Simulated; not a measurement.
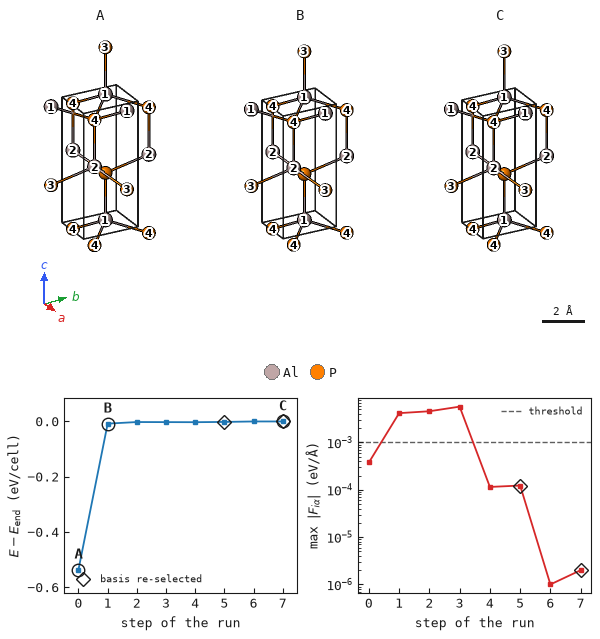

Frames of a relaxation of a crystal of AlP (set up in P6_3mc), marked on the history of the run. The picture is a ball-and-stick view of the cell of the calculation, seen slightly off an axis.

Case: relaxed at 22 GPa.

Theory: DFT PBEsol, scalar-relativistic, plane waves, PAW. Settings: plane-wave cutoff 420 eV; k-point mesh 12 × 12 × 6; occupations fixed; target pressure 22 GPa; no spin polarisation; cell and atoms relaxed; force threshold 0.001 eV/Å; at most 60 steps.

**What happens along the run?**

The atoms keep their places relative to the cell (all moves are under 0.005 Å). The volume changes by −7.2 %, with a = b 3.729 → 3.635 Å (−2.5 %), c 6.134 → 5.993 Å (−2.3 %). Some distances before and after: Al1–P3 2.295 → 2.238 Å, Al1–P4 2.287 → 2.231 Å. The space group stays P6_3mc (No. 186). After 5 accepted moves (7 points after the start) the energy has risen by 0.536 eV per cell of the calculation. With the target pressure of 22 GPa, the enthalpy E + pV changes by −0.193 eV per cell of the calculation. The largest force component goes from 0.00038 to under 0.0001 eV/Å. The pressure goes from 10.98 to 22.00 GPa. The SCF was repeated twice at an unchanged geometry on a basis and grid sized afresh for the cell, which shifted the energy by 0.9 meV per cell of the calculation at most. Energy changes below include the shifts from bases selected anew. From step 0 to 1: volume −7.1 %, energy +0.528 eV per cell of the calculation. From step 1 to 7: energy +7.9 meV per cell of the calculation.

```
step  E − E(0), meV/atom  largest force component, eV/Å  pressure, GPa  volume, Å³/atom                      note
   0                0.00                         0.0004          10.98           18.467                          
   1              131.99                         0.0042          21.91           17.153                          
   2              133.43                         0.0046          22.01           17.142                          
   3              133.37                         0.0057          22.00           17.143                          
   4              133.30                         0.0001          22.00           17.143                          
   5              133.53                         0.0001          21.97           17.143  same geometry, new basis
   6              133.96                         0.0000          22.00           17.140                          
   7              133.96                         0.0000          22.00           17.140  same geometry, new basis
```

Run time: the PBEsol cell relaxation behind this (4 atoms in its input) took 40 s of wall time on one thread of AMD EPYC 7R43 (Zen 3), with a peak memory of 0.48 GiB. Command: `dft run input.yaml --threads 1 --pin off --max-ram 3072MiB --backend cpu --events-out ev --progress --plain --runs-dir out`. The host was shared with other jobs. The program was a development build.
